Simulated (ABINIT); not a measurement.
**Run report: ZnCu₃, positron calculation (part 2 of 2)**

The same run, continued: ZnCu₃ (4 atoms in the cell); Kohn-Sham DFT of a periodic cell, LDA, JTH PAW LDA v2.0, no spin polarisation (ABINIT 10.8.3); cutoff 707.5 eV, 8×8×8 k-mesh, fermi-dirac of 0.2 eV. The structure derives from a Materials Project entry.

Geometry of the input (Å; fractional positions):
```
1.2834  0.7410  8.3776
-1.2834  0.7410  8.3776
0.0000  -1.4820  8.3776
Zn 0.0000  0.0000  0.0000
Cu 0.7515  0.7515  0.7515
Cu 0.5000  0.5000  0.5000
Cu 0.2485  0.2485  0.2485
```

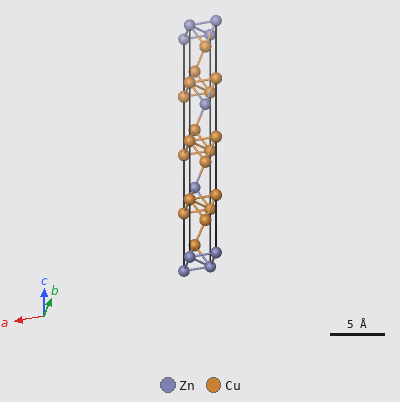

Fig. 1: The structure as given in the input (ball-and-stick view of the cell 3 times as large as that of the calculation, set on its symmetry axes, seen at an oblique angle). An atom can appear more than once, as a periodic image.

The program's output, continued:
```
 cartesian forces (eV/Angstrom) at end:
    1     -0.00000000000000    -0.00000000000000    -0.00000000000000
    2     -0.00000000000000    -0.00000000000000     0.08810850697035
    3     -0.00000000000000    -0.00000000000000    -0.00000000000000
    4      0.00000000000000     0.00000000000000    -0.08810850697035
 frms,max,avg= 3.5970147E-02 8.8108507E-02   0.000E+00  0.000E+00  0.000E+00 e/A
 length scales= 16.077243058200 16.077243058200 16.077243058200 bohr
              =  8.507710634776  8.507710634776  8.507710634776 angstroms
 Fermi (or HOMO) energy (hartree) =   0.32141   Average Vxc (hartree)=  -0.44381
 Eigenvalues (hartree) for nkpt=  65  k points:
 kpt#   1, nband= 42, wtk=  0.00195, kpt=  0.0000  0.0000  0.0000 (reduced coord)
  -3.79516   -3.79515   -3.78619   -2.24627   -2.24603   -2.24283   -2.24283   -2.24283
  -2.24283   -2.23636   -2.23411   -2.23411   -0.06923   -0.00261    0.02684    0.02684
   0.03781    0.04367    0.04954    0.04954    0.13974    0.18560    0.20444    0.20444
   0.20451    0.20720    0.20720    0.21032    0.21032    0.23345    0.23345    0.23453
   0.23453    0.25231    0.25231    0.25728    0.41160    0.73891    0.73955    1.04628
   1.04628    1.06440
      occupation numbers for kpt#   1
   2.00000    2.00000    2.00000    2.00000    2.00000    2.00000    2.00000    2.00000
   2.00000    2.00000    2.00000    2.00000    2.00000    2.00000    2.00000    2.00000
   2.00000    2.00000    2.00000    2.00000    2.00000    2.00000    2.00000    2.00000
   2.00000    2.00000    2.00000    2.00000    2.00000    1.99999    1.99999    1.99999
   1.99999    1.99983    1.99983    1.99968    0.00001    0.00000    0.00000    0.00000
   0.00000    0.00000
 prteigrs : prtvol=0 or 1, do not print more k-points.

--- !EnergyTerms
iteration_state     : {dtset: 1, }
comment             : Components of total free energy in Hartree
kinetic             :  3.97893494131689E+01
hartree             :  1.53885669302144E+02
xc                  : -1.00785130422164E+01
Ewald energy        : -3.91967485454662E+02
psp_core            :  2.48861832633498E+01
local_psp           : -3.95502589971223E+02
PAW spherical_terms : -7.98462568249510E+01
internal            : -6.58833643314390E+02
'-kT*entropy'       : -6.04311684085932E-03
total_energy        : -6.58839686431231E+02
total_energy_eV     : -1.79279411816612E+04
...

--- !EnergyTermsDC
iteration_state     : {dtset: 1, }
comment             : '"Double-counting" decomposition of free energy'
band_energy         : -5.57742152040369E+01
Ewald energy        : -3.91967485454662E+02
psp_core            :  2.48861832633498E+01
xc_dc               : -1.51024307074090E+02
PAW spherical_terms : -8.49538186149942E+01
internal            : -6.58833643084433E+02
'-kT*entropy'       : -6.04311684085932E-03
total_energy_dc     : -6.58839686201274E+02
total_energy_dc_eV  : -1.79279411754038E+04
...

--- !EnergyTermsWithPAWCore
iteration_state     : {dtset: 1, }
comment             : 'Components of total free energy, including PAW core contributions'
Total energy        : -6.75070676067652E+03
Total energy DC     : -6.75070676044656E+03
Total energy (eV)   : -1.83696089098124E+05
Total energy DC (eV): -1.83696089091867E+05
...

 Cartesian components of stress tensor (hartree/bohr^3)
  sigma(1 1)=  2.29943222E-04  sigma(3 2)=  0.00000000E+00
  sigma(2 2)=  2.29943185E-04  sigma(3 1)=  0.00000000E+00
  sigma(3 3)=  2.82281895E-04  sigma(2 1)=  0.00000000E+00

-Cartesian components of stress tensor (GPa)         [Pressure= -7.2784E+00 GPa]
- sigma(1 1)=  6.76516317E+00  sigma(3 2)=  0.00000000E+00
- sigma(2 2)=  6.76516206E+00  sigma(3 1)=  0.00000000E+00
- sigma(3 3)=  8.30502008E+00  sigma(2 1)=  0.00000000E+00

================================================================================
== DATASET  2 ==================================================================

--- !DatasetInfo
iteration_state: {dtset: 2, }
dimensions: {natom: 4, nkpt: 1, mband: 1, nsppol: 1, nspinor: 1, nspden: 1, mpw: 1033, }
cutoff_energies: {ecut:  26.0, pawecutdg:  48.0, }
electrons: {nelect:   1.00000000E+00, charge:   0.00000000E+00, occopt:   2.00000000E+00, tsmear:   1.00000000E-02, }
meta: {optdriver: 0, ionmov: 0, optcell: 0, iscf: 17, paral_kgb: 0, }
...

 mkfilename : getden/=0, take file _DEN from output of DATASET   1.

 Exchange-correlation functional for the present dataset will be:
  LDA: Perdew-Wang 92 LSD fit to Ceperley-Alder data - ixc=7
  J.P.Perdew and Y.Wang, PRB 45, 13244 (1992)

 Real(R)+Recip(G) space primitive vectors, cartesian coordinates (Bohr,Bohr^-1):
 R(1)=  2.4253463  1.4002743 15.8314457  G(1)=  0.2061561  0.1190243  0.0210551
 R(2)= -2.4253463  1.4002743 15.8314457  G(2)= -0.2061561  0.1190243  0.0210551
 R(3)=  0.0000000 -2.8005487 15.8314457  G(3)=  0.0000000 -0.2380486  0.0210551
 Unit cell volume ucvol=  3.2259580E+02 bohr^3
 Angles (23,13,12)=  1.73530560E+01  1.73530560E+01  1.73530560E+01 degrees

 Coarse grid specifications (used for wave-functions):

 getcut: wavevector=  0.0000  0.0000  0.0000  ngfft=  75  75  75
         ecut(hartree)=     26.000   => boxcut(ratio)=   2.00635

 Fine grid specifications (used for densities):

 getcut: wavevector=  0.0000  0.0000  0.0000  ngfft= 108 108 108
         ecut(hartree)=     48.000   => boxcut(ratio)=   2.15507

--- Pseudopotential description ------------------------------------------------
- pspini: atom type   1  psp file is ./Zn.LDA_PW-JTH.xml
 Pseudopotential format is: paw10
 basis_size (lnmax)=  6 (lmn_size= 18), orbitals=   0   0   1   1   2   2
 Spheres core radius: rc_sph= 2.30769763
 Shapefunction is SIN type: shapef(r)=[sin(pi*r/rshp)/(pi*r/rshp)]**2
 Radius for shape functions =  1.80965103
 Compensation charge density is not taken into account in XC energy/potential

- pspini: atom type   2  psp file is ./Cu.LDA_PW-JTH.xml
 Pseudopotential format is: paw10
 basis_size (lnmax)=  6 (lmn_size= 18), orbitals=   0   0   1   1   2   2
 Spheres core radius: rc_sph= 2.00090475
 Shapefunction is SIN type: shapef(r)=[sin(pi*r/rshp)/(pi*r/rshp)]**2
 Radius for shape functions =  1.80603571
 Compensation charge density is not taken into account in XC energy/potential

--------------------------------------------------------------------------------

================================================================================

--- !BeginCycle
iteration_state: {dtset: 2, }
solver: {iscf: 17, nstep: 80, nline: 10, wfoptalg: 10, }
tolerances: {toldfe: 1.00E-07, }
...

     iter   Etot(hartree)      deltaE(h)  residm     nres2
 ETOT  1  -658.53977457834    -6.585E+02 2.073E+01 1.008E+01
 ETOT  2  -659.21069169847    -6.709E-01 3.408E+00 1.456E+01
 ETOT  3  -659.31057636462    -9.988E-02 1.482E-01 8.477E+00
 ETOT  4  -659.31313026326    -2.554E-03 1.925E-03 4.541E+00
 ETOT  5  -659.31336060219    -2.303E-04 1.689E-04 2.693E+00
 ETOT  6  -659.31339175147    -3.115E-05 1.839E-05 1.615E+00
 ETOT  7  -659.31338455128     7.200E-06 1.868E-06 7.045E-02
 ETOT  8  -659.31338485364    -3.024E-07 2.285E-07 1.163E-02
 ETOT  9  -659.31338488939    -3.575E-08 2.556E-08 2.771E-04
 ETOT 10  -659.31338489393    -4.540E-09 3.140E-09 9.822E-05

 At SCF step   10, etot is converged :
  for the second time, diff in etot=  4.540E-09 < toldfe=  1.000E-07

--- !ResultsGS
iteration_state: {dtset: 2, }
comment   : Summary of ground state results
lattice_vectors:
- [  2.4253463,   1.4002743,  15.8314457, ]
- [ -2.4253463,   1.4002743,  15.8314457, ]
- [  0.0000000,  -2.8005487,  15.8314457, ]
lattice_lengths: [  16.07724,   16.07724,   16.07724, ]
lattice_angles: [ 17.353,  17.353,  17.353, ] # degrees, (23, 13, 12)
lattice_volume:   3.2259580E+02
convergence: {deltae: -4.540E-09, res2:  9.822E-05, residm:  3.140E-09, diffor:  0.000E+00, }
etotal    :  -6.59313385E+02
entropy   :   0.00000000E+00
fermie    :  -4.73698692E-01
cartesian_stress_tensor: null
pressure_GPa: null
xred      :
- [  0.0000E+00,   0.0000E+00,   0.0000E+00, Zn]
- [  7.5150E-01,   7.5150E-01,   7.5150E-01, Cu]
- [  5.0000E-01,   5.0000E-01,   5.0000E-01, Cu]
- [  2.4850E-01,   2.4850E-01,   2.4850E-01, Cu]
cartesian_forces: null
force_length_stats: {min: null, max: null, mean: null, }
...

 Integrated electronic density in atomic spheres:
 ------------------------------------------------
 Atom  Sphere_radius  Integrated_density
    1        2.30770          0.01404195
    2        2.00090          0.06365824
    3        2.00090          0.12633591
    4        2.00090          0.06365824

--------------------------------------------------------------------------------
 Results for electron-positron annihilation:

2 computations of positron lifetime have been performed (with different enhancement factors).

########## Lifetime computation 1

 # Zero-positron density limit of Arponen and Pajanne provided by Boronski & Nieminen
   Ref.: Boronski and R.M. Nieminen, Phys. Rev. B 34, 3820 (1986)
 # Enhancement factor of Boronski & Nieminen
   Ref.: Boronski and R.M. Nieminen, Phys. Rev. B 34, 3820 (1986)

 Positron lifetime                         (ps)   =  1.08899991E+02
 Positron lifetime with IPM for core elec. (ps)   =  1.09037976E+02
 Annihilation rate                         (ns-1) =  9.18273721E+00
 Annihilation rate with IPM for core elec. (ns-1) =  9.17111670E+00

 Annihilation rate core/valence decomposition:
   Core    contribution to ann.rate          (ns-1) =  6.17389274E-02
   Valence contribution to ann.rate          (ns-1) =  9.12099828E+00
   Core    contribution to ann.rate with IPM (ns-1) =  4.64359386E-02
   Valence contribution to ann.rate with IPM (ns-1) =  9.12468076E+00

 Annihilation rate PAW decomposition:
   Plane-wave contribution to ann.rate          (ns-1) =  8.24584419E+00
   Plane-wave valence contribution to ann.rate  (ns-1) =  8.22668983E+00
   On-site core contribution to ann.rate        (ns-1) =  4.25845661E-02
   On-site valence contribution to ann.rate     (ns-1) =  8.94308457E-01
   Plane-wave contribution to ann.rate with IPM (ns-1) =  8.23859890E+00
   Plane-wave core contrb. to ann.rate with IPM (ns-1) =  8.32219923E-03

########## Lifetime computation 2

 # Zero-positron density limit of Arponen and Pajanne provided by Boronski & Nieminen
   Ref.: Boronski and R.M. Nieminen, Phys. Rev. B 34, 3820 (1986)
 # Enhancement factor of Boronski & Nieminen IN THE RPA LIMIT
   Ref.: Boronski and R.M. Nieminen, Phys. Rev. B 34, 3820 (1986)

 Positron lifetime                         (ps)   =  1.03883499E+02
 Positron lifetime with IPM for core elec. (ps)   =  1.04008972E+02
 Annihilation rate                         (ns-1) =  9.62616783E+00
 Annihilation rate with IPM for core elec. (ns-1) =  9.61455516E+00

 Annihilation rate core/valence decomposition:
   Core    contribution to ann.rate          (ns-1) =  6.17670380E-02
   Valence contribution to ann.rate          (ns-1) =  9.56440079E+00
   Core    contribution to ann.rate with IPM (ns-1) =  4.64359386E-02
   Valence contribution to ann.rate with IPM (ns-1) =  9.56811922E+00

 Annihilation rate PAW decomposition:
   Plane-wave contribution to ann.rate          (ns-1) =  8.69110714E+00
   Plane-wave valence contribution to ann.rate  (ns-1) =  8.67190188E+00
   On-site core contribution to ann.rate        (ns-1) =  4.25617762E-02
   On-site valence contribution to ann.rate     (ns-1) =  8.92498910E-01
   Plane-wave contribution to ann.rate with IPM (ns-1) =  8.68387160E+00
   Plane-wave core contrb. to ann.rate with IPM (ns-1) =  8.32219923E-03

      (*) IPM=Independent particle Model

================================================================================

 ----iterations are completed or convergence reached----

 Mean square residual over all n,k,spin=   31.401E-10; max=  31.401E-10
 reduced coordinates (array xred) for    4 atoms
       0.000000000000      0.000000000000      0.000000000000
       0.751503480000      0.751503480000      0.751503480000
       0.500000000000      0.500000000000      0.500000000000
       0.248496520000      0.248496520000      0.248496520000
 rms dE/dt=  0.0000E+00; max dE/dt=  0.0000E+00; dE/dt below (all hartree)
    1       0.000000000000      0.000000000000      0.000000000000
    2       0.000000000000      0.000000000000      0.000000000000
    3       0.000000000000      0.000000000000      0.000000000000
    4       0.000000000000      0.000000000000      0.000000000000

 cartesian coordinates (angstrom) at end:
    1      0.00000000000000     0.00000000000000     0.00000000000000
    2     -0.00000000000000     0.00000000000000    18.88747740756378
    3      0.00000000000000     0.00000000000000    12.56646037591455
    4      0.00000000000000    -0.00000000000000     6.24544334426531
 length scales= 16.077243058200 16.077243058200 16.077243058200 bohr
              =  8.507710634776  8.507710634776  8.507710634776 angstroms
 Fermi (or HOMO) energy (hartree) =  -0.47370   Average Vxc (hartree)=  -0.35617
 Eigenvalues (hartree) for nkpt=   1  k points:
 kpt#   1, nband=  1, wtk=  1.00000, kpt=  0.0000  0.0000  0.0000 (reduced coord)
  -0.47370

--- !EnergyTerms
iteration_state     : {dtset: 2, }
comment             : Components of total free energy in Hartree
kinetic             :  8.01433095154255E-02
local_psp           :  9.80590433009883E-01
PAW spherical_terms :  4.31137638597404E-02
positronic          :  1.10384750638505E+00
electronic          : -6.58839686201274E+02
electron_positron_interaction: -1.57782893254412E+00
total_energy        : -6.59313667627433E+02
total_energy_eV     : -1.79408388670644E+04
...

--- !EnergyTermsDC
iteration_state     : {dtset: 2, }
comment             : '"Double-counting" decomposition of free energy'
band_energy         : -4.73698692347092E-01
PAW spherical_terms :  0.00000000000000E+00
electron_positron_dc:  1.57782893223715E+00
positronic          :  1.10413023989011E+00
electronic          : -6.58839686201274E+02
electron_positron_interaction: -1.57782893254412E+00
total_energy_dc     : -6.59313384893928E+02
total_energy_dc_eV  : -1.79408311734938E+04
...

== END DATASET(S) ==============================================================
================================================================================

 -outvars: echo values of variables after computation  --------
            acell      1.6077243058E+01  1.6077243058E+01  1.6077243058E+01 Bohr
           etotal1    -6.5883968620E+02
           etotal2    -6.5931338489E+02
            fcart1    -0.0000000000E+00 -0.0000000000E+00 -0.0000000000E+00
                      -1.6733200793E-18 -1.1961733975E-18  1.7134376589E-03
                      -0.0000000000E+00 -0.0000000000E+00 -0.0000000000E+00
                       1.6733200793E-18  1.1961733975E-18 -1.7134376589E-03
            fcart2     9.9999999999E+99  9.9999999999E+99  9.9999999999E+99
                       9.9999999999E+99  9.9999999999E+99  9.9999999999E+99
                       9.9999999999E+99  9.9999999999E+99  9.9999999999E+99
                       9.9999999999E+99  9.9999999999E+99  9.9999999999E+99
            rprim      1.5085585740E-01  8.7096669900E-02  9.8471147060E-01
                      -1.5085585740E-01  8.7096669900E-02  9.8471147060E-01
                       0.0000000000E+00 -1.7419333980E-01  9.8471147060E-01
           strten1     2.2994322245E-04  2.2994318465E-04  2.8228189484E-04
                       0.0000000000E+00  0.0000000000E+00  0.0000000000E+00
           strten2     9.9999999999E+99  9.9999999999E+99  9.9999999999E+99
                       9.9999999999E+99  9.9999999999E+99  9.9999999999E+99
           xangst      0.0000000000E+00  0.0000000000E+00  0.0000000000E+00
                      -4.4713047239E-17  5.4826928048E-17  1.8887477408E+01
                       0.0000000000E+00  0.0000000000E+00  1.2566460376E+01
                       9.0904872723E-18 -1.3693538867E-17  6.2454433443E+00
             xred      0.0000000000E+00  0.0000000000E+00  0.0000000000E+00
                       7.5150348000E-01  7.5150348000E-01  7.5150348000E-01
                       5.0000000000E-01  5.0000000000E-01  5.0000000000E-01
                       2.4849652000E-01  2.4849652000E-01  2.4849652000E-01
 Calculation completed.
```

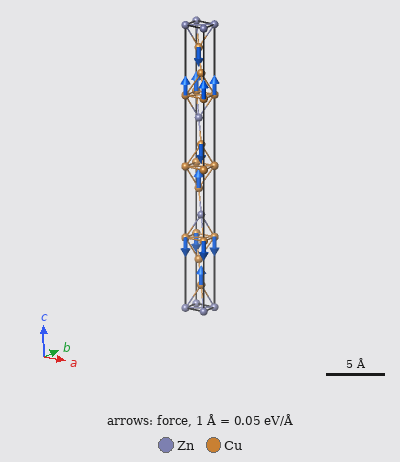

Fig. 2: Forces on the atoms as blue arrows (ball-and-stick view of the cell 3 times as large as that of the calculation, set on its symmetry axes, seen slightly off an axis). The largest act on Cu2, Cu4 (0.09 eV/Å). Atoms are counted from 1 in the order of the input and aren't labelled in the picture. The geometry is not a stationary point of this energy.

Results in brief:

```tsv
quantity	value
outcome	converged
space group (tolerance 0.01 Å)	R-3m (166)
electrons treated	69
free energy	−17927.9412 eV
positron lifetime (one of the program's estimates)	103.9 ps
Fermi energy	8.746 eV
gap on the k-point mesh	none (metallic)
pressure	−7.28 GPa
largest force (length of the vector)	0.088 eV/Å
wall time	31 min
peak memory	0.77 GiB
```

Remarks:

Points of doubt noted for this run: PAW basis incomplete for positron. The cell is under a tension of 7.3 GPa at this level, so it is not at its volume of zero pressure.

Hardware used: one thread of Intel Xeon 6975P-C (Granite Rapids). The host was shared with other jobs.
